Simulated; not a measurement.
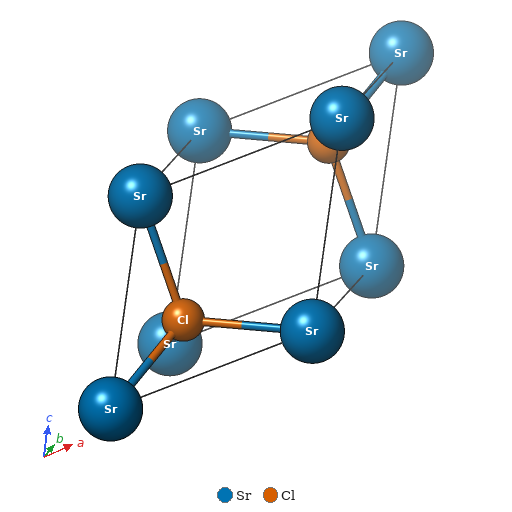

System: SrCl₂, space group Fm-3m (No. 225). The picture shows the cell.

Input file:
```
crystal:
  lattice:
    - [0.0, 3.4534661735, 3.4534661735]
    - [3.4534661735, 0.0, 3.4534661735]
    - [3.4534661735, 3.4534661735, 0.0]
  atoms:
    - { symbol: Sr, position: [0.0, 0.0, 0.0] }
    - { symbol: Cl, position: [0.25, 0.25, 0.25] }
    - { symbol: Cl, position: [0.75, 0.75, 0.75] }
kpoints:
  mp_grid: { grid: [6, 6, 6] }
hamiltonian:
  xc: pbesol
scf:
  occupations: { method: fixed }
phonons:
  method: dfpt
  dielectric: true
  qpoints: [[0, 0, 0]]
  rigid_motions: translations
```

Launched with:
```bash
dft run input.yaml --threads 2 --pin off --max-ram 2211MiB --backend cpu --events-out ev --progress --plain --runs-dir out
```

Computed with an electronic-structure code: Born effective charges by linear response at the zone centre, in units of the proton charge, Cartesian axes of the given cell; DFT, PBEsol, plane waves, PAW. Level: PBEsol, no spin polarisation.

- periodic directions: 3
- potentials: PAW
- wave cutoff: 420 eV
- k mesh: 6×6×6

What does the calculation give for the mean Born effective charge of each atom? The cases: Sr; Cl 1; Cl 2.

The largest in size is that of Sr, 2.49 e, and the charges add up to 0.00 e. The charges are isotropic.

```json
{"atom": "Sr", "mean Born effective charge (e)": "2.494"}
{"atom": "Cl 1", "mean Born effective charge (e)": "-1.247"}
{"atom": "Cl 2", "mean Born effective charge (e)": "-1.247"}
```

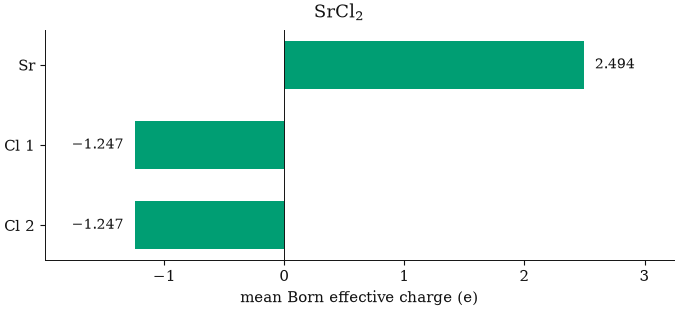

Run time: the PBEsol phonon run behind this took 15 s on 2 threads of Arm Neoverse V2. The host was shared, and the program was a development build.
